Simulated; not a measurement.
Ga₁₆P₁₆H (cell with a defect)

```yaml
crystal:
  lattice:
    - [-5.50512, 5.50512, -5.50512]
    - [5.50512, -5.50512, -5.50512]
    - [-5.50512, -5.50512, 5.50512]
  atoms:
    - { symbol: Ga, position: [0.00000, 0.25000, 0.75000] }
    - { symbol: Ga, position: [0.75000, 0.25000, 0.00000] }
    - { symbol: Ga, position: [0.50000, 0.24893, 0.24893] }
    - { symbol: Ga, position: [0.25000, 0.00000, 0.75000] }
    - { symbol: Ga, position: [0.24893, 0.24893, 0.50000] }
    - { symbol: Ga, position: [0.99908, 0.99908, 0.99908] }
    - { symbol: Ga, position: [0.75000, 0.00000, 0.25000] }
    - { symbol: Ga, position: [0.50000, 0.75107, 0.75107] }
    - { symbol: Ga, position: [0.50000, 0.00092, 0.50000] }
    - { symbol: Ga, position: [0.25000, 0.75000, 0.00000] }
    - { symbol: Ga, position: [0.00000, 0.75000, 0.25000] }
    - { symbol: Ga, position: [0.75107, 0.50000, 0.75107] }
    - { symbol: Ga, position: [0.75107, 0.75107, 0.50000] }
    - { symbol: Ga, position: [0.50000, 0.50000, 0.00092] }
    - { symbol: Ga, position: [0.24893, 0.50000, 0.24893] }
    - { symbol: Ga, position: [0.00092, 0.50000, 0.50000] }
    - { symbol: P, position: [0.00059, 0.50000, 0.74993] }
    - { symbol: P, position: [0.74993, 0.50000, 0.00059] }
    - { symbol: P, position: [0.50000, 0.50000, 0.25195] }
    - { symbol: P, position: [0.25007, 0.25007, 0.75066] }
    - { symbol: P, position: [0.25195, 0.50000, 0.50000] }
    - { symbol: P, position: [0.99941, 0.24934, 0.99941] }
    - { symbol: P, position: [0.75066, 0.25007, 0.25007] }
    - { symbol: P, position: [0.50000, 0.00059, 0.74993] }
    - { symbol: P, position: [0.50000, 0.25195, 0.50000] }
    - { symbol: P, position: [0.24934, 0.99941, 0.99941] }
    - { symbol: P, position: [0.99941, 0.99941, 0.24934] }
    - { symbol: P, position: [0.74805, 0.74805, 0.74805] }
    - { symbol: P, position: [0.74993, 0.00059, 0.50000] }
    - { symbol: P, position: [0.50000, 0.74993, 0.00059] }
    - { symbol: P, position: [0.25007, 0.75066, 0.25007] }
    - { symbol: P, position: [0.00059, 0.74993, 0.50000] }
    - { symbol: H, position: [0.50000, 0.50000, 0.50000] }
```

Spin-polarised.

Computed with DFT PBE, scalar-relativistic, plane waves, PAW.

The density is the valence pseudo-density of a PAW calculation; it isn't the true density close to the nuclei.

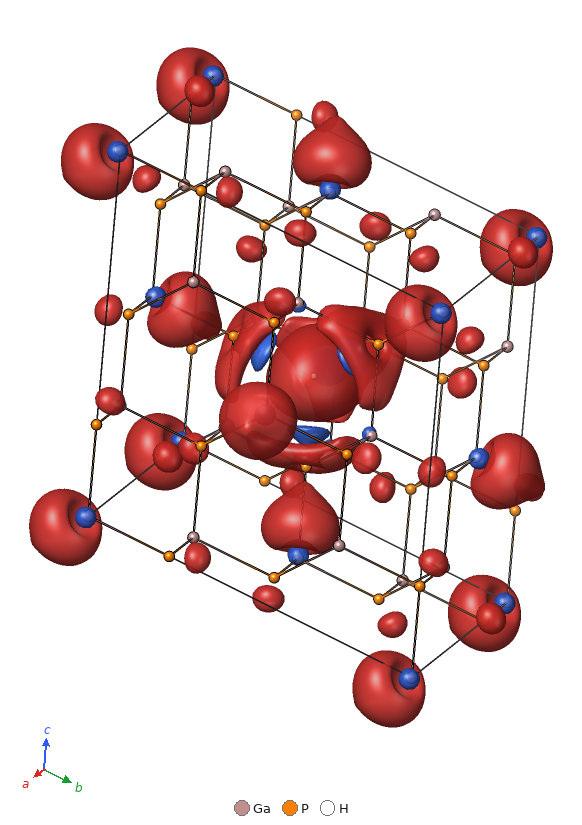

Figure 1. Isosurfaces of the spin density (up minus down) at +0.004 (red) and −0.004 e/Å³ (blue), seen slightly off an axis. Sticks mark near contacts.

> Describe the spin distribution.

The largest spin moments sit on H: +0.5 μB in one cell of 33 atoms: with much of the spin spread outside that site. The cell of the calculation (33 atoms) carries 1.0 μB of net spin moment.

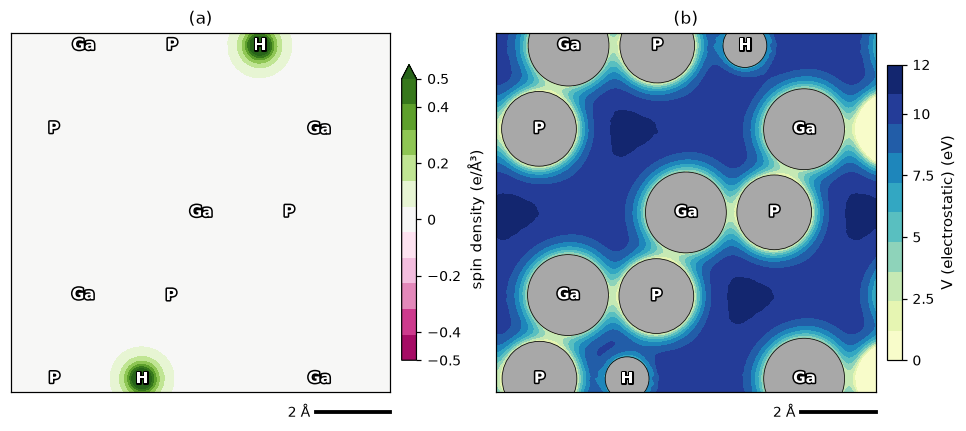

Figure 2. (a) magnetisation density (up minus down); (b) electrostatic potential energy of an electron on the (101̄) plane of the calculation cell. Grey discs cover the atomic cores in the potential map.

> Read the bonding off the picture.

Atoms in the plane: Ga, P and H.

Outside the cores the potential energy rises away from the atoms and is highest about 2.2 Å from the nearest atoms; its zero is arbitrary.

> Metal or insulator at this level of theory?

It is gapped, with a Kohn–Sham gap of 0.57 eV on the k-point mesh, an upper bound to the gap of this method.

Cost: the PBE relaxation behind this (33 atoms in its input) needed 47 s on 4 threads of Intel Xeon 6975P-C (Granite Rapids), with a peak memory of 2.7 GiB. Command: `dft run input.yaml --threads 4 --pin off --max-ram 8192MiB --backend cpu --events-out ev --progress --plain --runs-dir out`. The host was shared, and the program was a development build.
